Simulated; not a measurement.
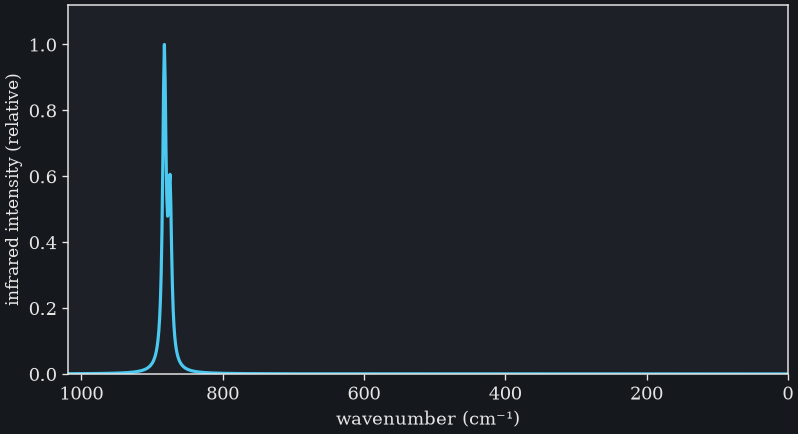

Computed with an electronic-structure code: infrared-active and silent optical phonons at the zone centre of an insulator with atoms at rest in the given cell, intensity summed over the level, zero macroscopic field, imaginary frequencies are negative; PAW. Level: PBEsol, no spin polarisation.

```
    setting    value
wave cutoff   420 eV
     k mesh  12×12×8
occupations    fixed
   pressure   18 GPa
```

Starting cell:
```
B P
1.0
     3.08446    0.00000    0.00000
    -1.54223    2.67122    0.00000
     0.00000    0.00000    5.12415
B P
2 2
Direct
  0.66667 0.33333 0.50078
  0.33333 0.66667 0.00078
  0.66667 0.33333 0.87422
  0.33333 0.66667 0.37422
```

Infrared spectrum of the zone-centre phonons for BP, space group P6_3mc (No. 186). Lines are broadened by Lorentzians of 5.8 cm⁻¹ full width; the spectrum is scaled to its strongest line. These are zero-field (TO) frequencies; inactive modes don't show.

The strongest infrared line is at 882.5 cm⁻¹, followed by 874.5 (53 % of it).

Caveats: a crossing between the sampled k points may be missed; a known weakness of the program can leave such a cell on a higher state; gap may have closed between mesh points.

Cost: the PBEsol phonon run behind this took 2.2 min of wall time on one thread of Intel Xeon Platinum 8488C (Sapphire Rapids), with a peak memory of 1 GiB. The command was `dft run input.yaml --threads 1 --pin off --max-ram 3072MiB --backend cpu --events-out ev --progress --plain --runs-dir out`. The host was shared, and the program was a development build.
